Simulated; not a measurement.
Consider MoS2.

```cif
data_structure
_symmetry_space_group_name_H-M 'P 1'
_symmetry_Int_Tables_number 1
_cell_length_a 3.1690
_cell_length_b 3.1690
_cell_length_c 12.3240
_cell_angle_alpha 90.000
_cell_angle_beta 90.000
_cell_angle_gamma 120.000
_cell_volume 107.18
loop_
_atom_site_label
_atom_site_type_symbol
_atom_site_fract_x
_atom_site_fract_y
_atom_site_fract_z
_atom_site_occupancy
Mo1 Mo 0.66667 0.33333 0.75000 1
Mo2 Mo 0.33333 0.66667 0.25000 1
S1 S 0.66667 0.33333 0.37700 1
S2 S 0.33333 0.66667 0.87700 1
S3 S 0.66667 0.33333 0.12300 1
S4 S 0.33333 0.66667 0.62300 1
```

Space group P6₃/mmc; not relaxed (largest force 0.3 eV/Å); computed pressure about −3 GPa in this cell.

All numbers below come from Kohn-Sham DFT of a periodic cell, PBEsol, built-in PAW.

**Predict the valence pseudo-density and electron localisation function between the atoms.**

Mo–S (2.41 Å): ρ is about 0.6 e/Å³ halfway; the ELF peaks at about 0.85 in the valence shell of S, 0.8 Å from its nucleus, and is about 0.45 at the midpoint.

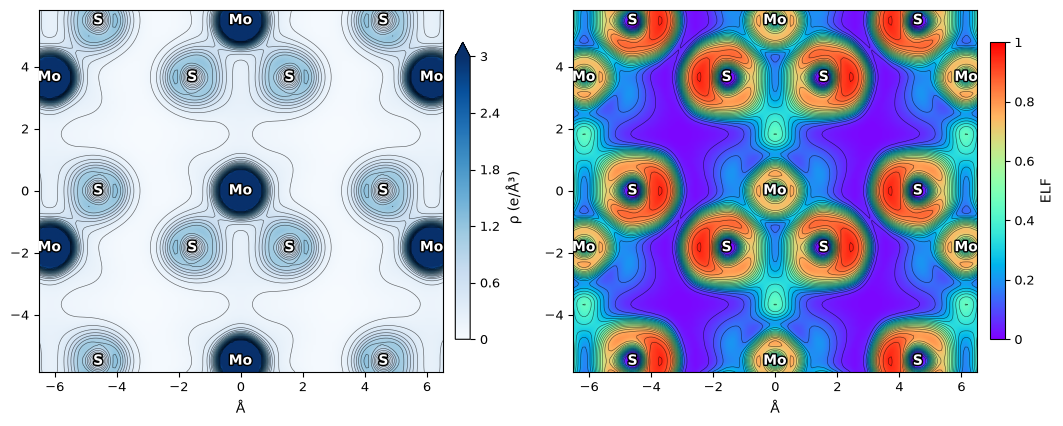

Computed valence pseudo-density and electron localisation function on the (110) plane of the conventional cell, in this order. 

In a PAW calculation such maps are meaningful between the atoms, not at the nuclei.

Timing: the PBEsol band structure behind this (6 atoms in its input) took 10 s on 2 threads of Arm Neoverse V1, with a peak memory of 0.55 GiB. Launch command: `dft run input.yaml --threads 2 --pin off --max-ram 5632MiB --backend cpu --events-out ev --progress --plain --runs-dir out`. The host was shared with other jobs. The program was a development build.
